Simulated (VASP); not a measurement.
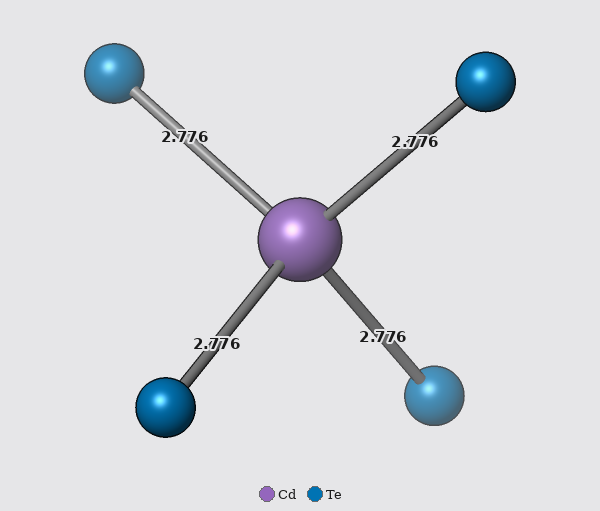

The surroundings of site Cd1 (at 0.000, 0.000, 0.000) in CdTe (F-43m), with bond lengths in Å.

The cell is taken from an entry of the Crystallography Open Database, as set up for an electronic-structure calculation.

```yaml
crystal:
  lattice:
    - [6.41000, 0.00000, 0.00000]
    - [0.00000, 6.41000, 0.00000]
    - [0.00000, 0.00000, 6.41000]
  atoms:
    - { symbol: Te, position: [0.25000, 0.25000, 0.25000] }
    - { symbol: Cd, position: [0.00000, 0.00000, 0.00000] }
    - { symbol: Te, position: [0.25000, 0.75000, 0.75000] }
    - { symbol: Cd, position: [0.00000, 0.50000, 0.50000] }
    - { symbol: Te, position: [0.75000, 0.25000, 0.75000] }
    - { symbol: Cd, position: [0.50000, 0.00000, 0.50000] }
    - { symbol: Te, position: [0.75000, 0.75000, 0.25000] }
    - { symbol: Cd, position: [0.50000, 0.50000, 0.00000] }
```

Bond valence s = exp((R0 − d)/b), R0 fitted to published crystal structures with b = 0.37 Å; R0 in Å: Cd2+–Te 2.556.

Question: Calculate the bond-valence sum of Cd1 from the bonds drawn.

Answer: 4 × 0.552 = 2.21 v.u., against a formal valence of 2: overbonded (bonds short for this ion) by 0.21.

Question: And over the whole structure?

Answer:
| site | x, y, z | formal valence | bond-valence sum | difference |
| --- | --- | --- | --- | --- |
| Te1 | 0.250, 0.250, 0.250 | −2 | 2.21 | 0.21 |
| Cd1 | 0.000, 0.000, 0.000 | +2 | 2.21 | 0.21 |

These sums include all anions within 5 Å. The global instability index (root mean square of the differences over all atoms) is 0.21 v.u.: above 0.2, which by the usual rule of thumb marks a strained structure, or a parameter that doesn't suit the bond. The cell was not relaxed for this table, and a volume that is off by a few per cent shifts all sums together.

Run time: the PBE single point behind this (2 atoms in its input) took 14 s of wall time on one MPI rank of Intel Xeon Platinum 8559C (Emerald Rapids). Launch command: `mpirun -np 1 vasp_std > vasp.out`. The host was shared with other jobs.
